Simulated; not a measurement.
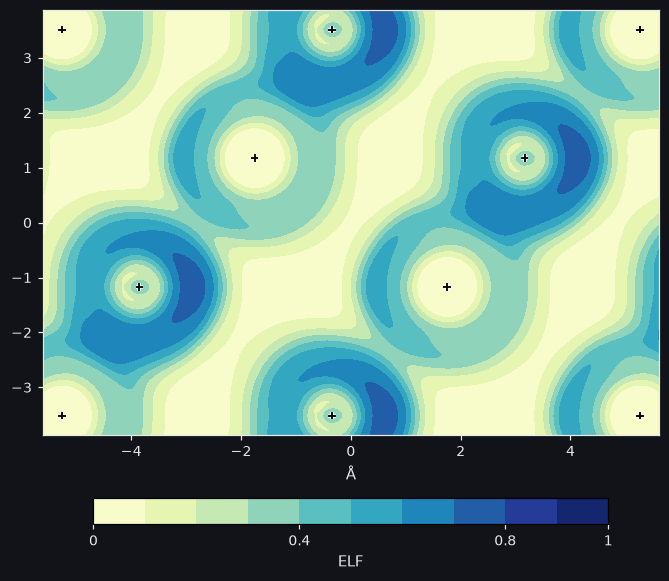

The electron localisation function on a plane through atoms (crosses mark nuclei in the plane).

These are results of DFT PBEsol, scalar-relativistic, plane waves, PAW, not measurements.

Candidates:
A. SbAs, a = 4.06 Å, b = 4.06 Å, c = 10.52 Å, α = 90.00°, β = 90.00°, γ = 120.00°. Space group R3m; a structure from a database of computed crystals, not necessarily the ambient phase.
B. RbCl, a = 6.61 Å, b = 6.61 Å, c = 6.61 Å, α = 90.00°, β = 90.00°, γ = 90.00°. Space group Fm-3m; changed on purpose from its base cell (volume × 1.03).
C. SnAs, a = 5.60 Å, b = 5.60 Å, c = 5.60 Å, α = 90.00°, β = 90.00°, γ = 90.00°. Space group Fm-3m; changed on purpose from its base cell (volume × 0.94); computed pressure about 5 GPa in this cell; computed without spin polarisation.

Which candidate gave the map?

Answer. Candidate A: SbAs on the (110) plane of the conventional cell, which holds Sb and As. Sb–As (2.73 Å): the ELF peaks at about 0.70 between the atoms. Sb–As (3.14 Å): the ELF is about 0.35 at the midpoint.

Wall times with 2 atoms in the input: PBEsol single point (2 runs), 3.4 to 4.5 s each; PBEsol cell relaxation, 2.8 min. They ran on one thread of AMD EPYC 7R43 (Zen 3) or Intel Xeon Platinum 8259CL (Skylake/Cascade Lake). This isn't a like-for-like benchmark. The hosts were shared, so the times are rough. The program was a development build.
